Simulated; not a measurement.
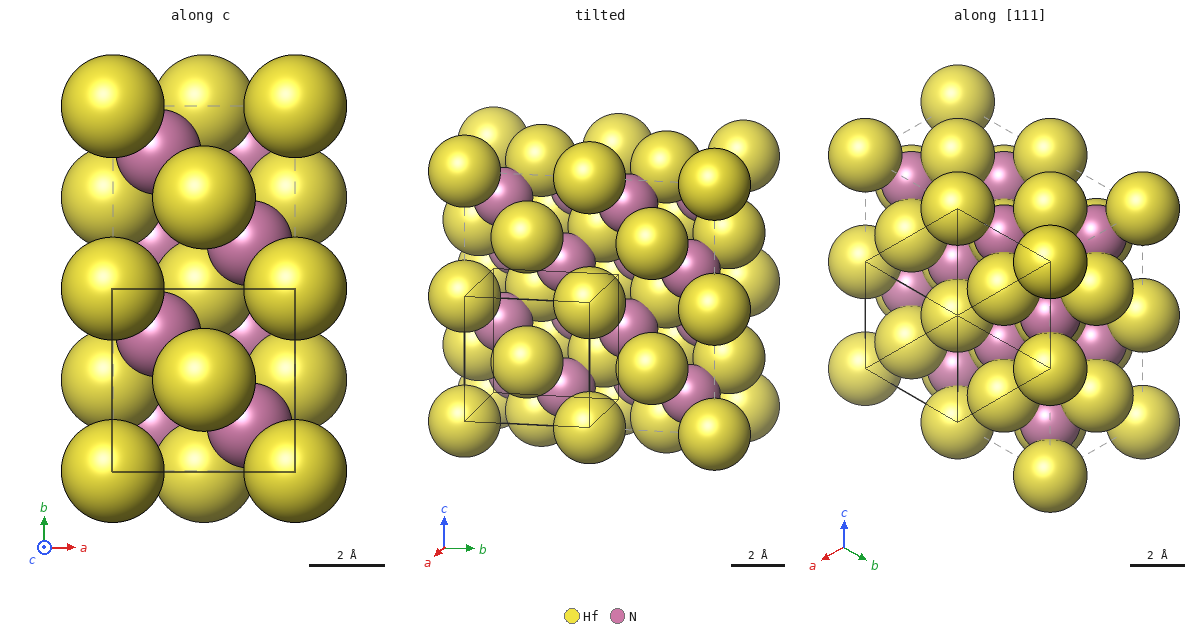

Structure drawing (space-filling), viewed along the c axis, slightly off an axis and along [111]. The structure is repeated 1×2×2 times; solid lines mark one conventional unit cell.

- This is HfN.
- It is face-centred cubic, space group F-43m (No. 216).
- The structure is of the kind named zinc blende (sphalerite type).
- Atoms per cell: 8 (4 Hf, 4 N).
- About every Hf there are four N in a tetrahedral arrangement at about 2.1 Å. N bonds to four Hf in a tetrahedral arrangement at about 2.1 Å. Some metal-metal contacts may not be counted.

It goes back to a structure listed in the Materials Project. Cell shown after relaxation with DFT PBE, scalar-relativistic, plane waves, PAW.

Run time: the PBE cell relaxation behind this (2 atoms in its input) took 25 s of wall time on one thread of Arm Neoverse V2, with a peak memory of 0.37 GiB. The host was shared with other jobs. The program was a development build.
